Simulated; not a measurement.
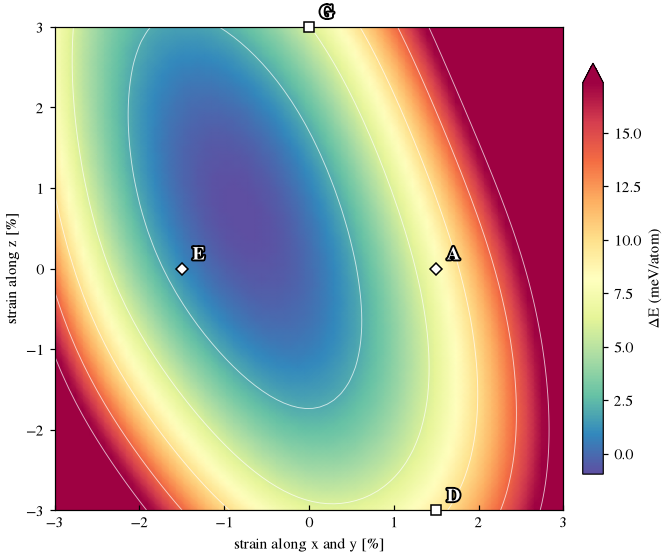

Ge (I4_1/amd, No. 141; 2 atoms in the cell). The cell is strained homogeneously, by one strain along x and y and another along z, with fractional coordinates fixed (x along [1 0 0], z along [0 0 1] of the conventional cell). First axis: strain along x and y. Second axis: strain along z. Grid: 5 × 5 points. All energies are given in meV/atom relative to the unstrained cell. The reference cell is the one listed in the database, not relaxed at this level. Computed with DFT PBEsol, scalar-relativistic, plane waves, PAW. Settings: cutoff 420 eV, k-mesh 20×20×20, gaussian smearing 0.15 eV, no spin polarisation.

In the figure: a smooth colour map with a few white contour lines, one colour for all values above the top of the scale, lettered points. Between grid points the surface is interpolated.

Rank the lettered points by energy, lowest first.

E (1.1 meV/atom), G (5.9 meV/atom), A (7.8 meV/atom), D (9.3 meV/atom).
